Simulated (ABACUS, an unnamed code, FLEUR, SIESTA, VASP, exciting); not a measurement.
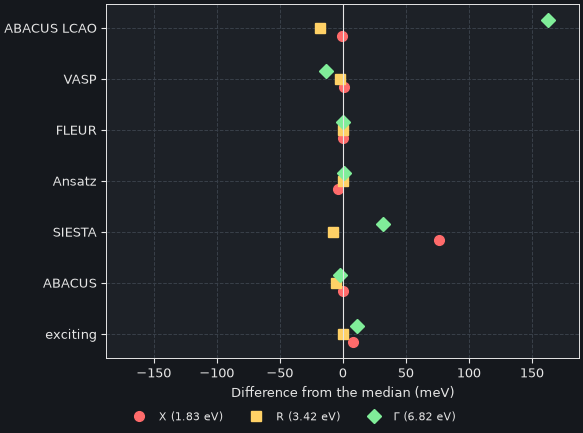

Direct gap at each named k point, for CsCl-type TlI, space group Pm-3m, 2 atoms in the cell, volume scaled by a factor 0.94; cubic a = 4.112 Å. Seven runs by six programs used PBE (no spin polarisation, no spin-orbit coupling) on the same cell and 6×6×6 k mesh. The plot shows each result less the median of the plane-wave and all-electron runs, which the legend gives. The smallest gap over all k points computed is less than these values: 1.38 eV in the unnamed code, from the valence top at a point off the named ones to the conduction bottom at R.

**How well do the programs agree?**

The plane-wave and all-electron programs (unnamed code, VASP, FLEUR, ABACUS and exciting) agree within 25 meV at these points; their potentials differ as well, also in the shells treated as valence. ABACUS LCAO departs by up to +163 meV (at Γ) and SIESTA departs by up to +76 meV (at X).

```csv
program,kind,valence electrons,X (eV),R (eV),Γ (eV)
exciting,all-electron,–,1.840,3.423,6.827
ABACUS,plane waves,20,1.832,3.418,6.814
SIESTA,local basis,20,1.908,3.415,6.848
unnamed code,plane waves,30,1.828,3.423,6.817
FLEUR,all-electron,–,1.832,3.423,6.816
VASP,plane waves,20,1.833,3.421,6.803
ABACUS LCAO,local basis,20,1.831,3.405,6.979
```

Settings. all-electron LAPW+lo, shipped species files, valence relativity iora*, Fermi-Dirac smearing of 0.05 eV (exciting sodium). PseudoDojo NC SR 0.4.1 PBE standard, 966 eV cutoff, Fermi-Dirac smearing of 0.05 eV (ABACUS 3.10.1). PseudoDojo 0.4 standard (PBE files), Fermi-Dirac smearing of 0.05 eV (SIESTA). Unnamed-code PAW, 420 eV cutoff, Fermi-Dirac smearing of 0.05 eV (unnamed code). all-electron, Fermi-Dirac smearing of 0.05 eV (FLEUR MaX-R8.1 (later development tree)). VASP PAW PBE potentials, release 64 (Tl_d, I), 520 eV cutoff, Fermi-Dirac smearing of 0.05 eV (VASP). PseudoDojo NC SR 0.4.1 PBE standard, DZP LCAO (the cutoffs set its grid) basis, Fermi-Dirac smearing of 0.05 eV (ABACUS).

Spin-orbit coupling is left out, which matters for Tl and I. ABACUS LCAO and SIESTA: the basis of atomic orbitals isn't converged, which shifts gaps and empty levels. ABACUS LCAO: the atomic orbitals were generated for these runs and aren't a published set.

Wall-clock times with 2 atoms in the input: PBE single point in the unnamed code, 1.5 s on one thread. Each time covers all that its run computed. The hosts were shared with other jobs. The unnamed code was a development build.
